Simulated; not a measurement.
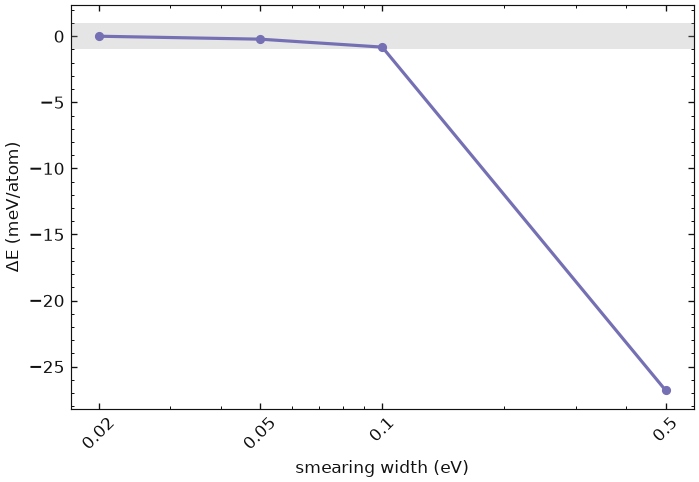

Convergence test: the smearing width is varied and all else is held.
- system: LiMg (Pm-3m, 2 atoms in the cell)
- method: DFT PBE, scalar-relativistic, plane waves, PAW; cutoff 420 eV, 12×12×12 k-mesh, Gaussian smearing
ΔE is the free energy less its value at the smallest setting, 0.02 eV.
Dashed lines or grey bands mark the tolerance: 1 meV/atom.

Q: What is enough for the free energy to 1 meV/atom?

A: The free energy is within 1 meV/atom of the smallest setting's value from 0.1 eV down. It is off by −27 meV/atom at 0.5 eV. The free energy falls with the width because it holds the −TS term of the fractional occupations.

Cost: 4 timed runs behind this (PBE single point; inputs of 2 atoms) took 1 to 1.3 s of wall time each, on 2 threads (processor not recorded). The program was a development build.
